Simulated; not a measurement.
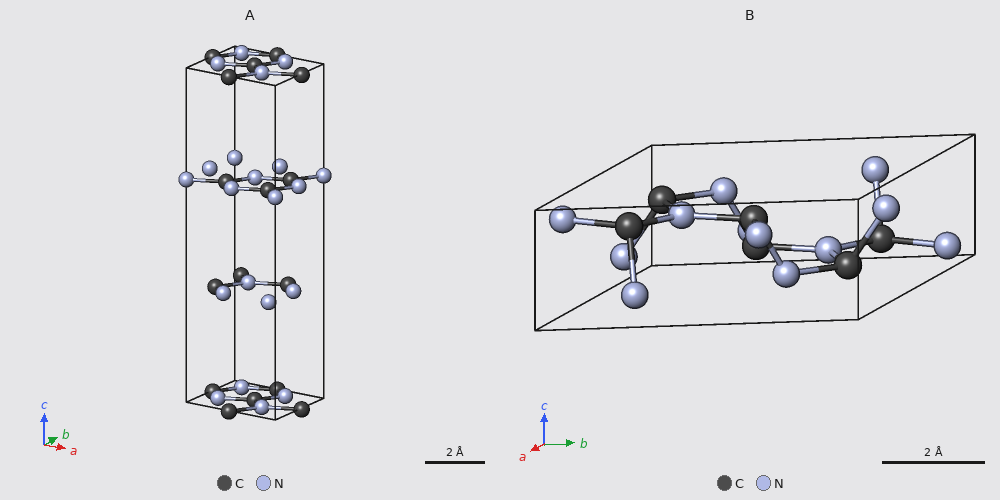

Two structures of C₃N₄, each relaxed to rest (conventional cells in solid outline, small ones repeated, not to one scale). Method: DFT PBE, scalar-relativistic, plane waves, PAW, without spin polarisation.

Identify the two structures.

Answer. A: 21 atoms a cell on a rhombohedral (trigonal R) lattice, R3m. B: 14 atoms a cell on a primitive hexagonal lattice, P6_3/m.

Which has the lower energy, and by how much?

Answer. A is lower, by 202 meV/atom at this level of theory (energies at zero smearing). Volumes: A 11.0, B 6.2 Å³/atom.

Two timed runs behind this (PBE cell relaxation) took 23 s of wall time each, on 1 to 4 threads of Arm Neoverse V1 or Intel Xeon at 2.5 GHz (Skylake/Cascade Lake). Shared hosts; development build.
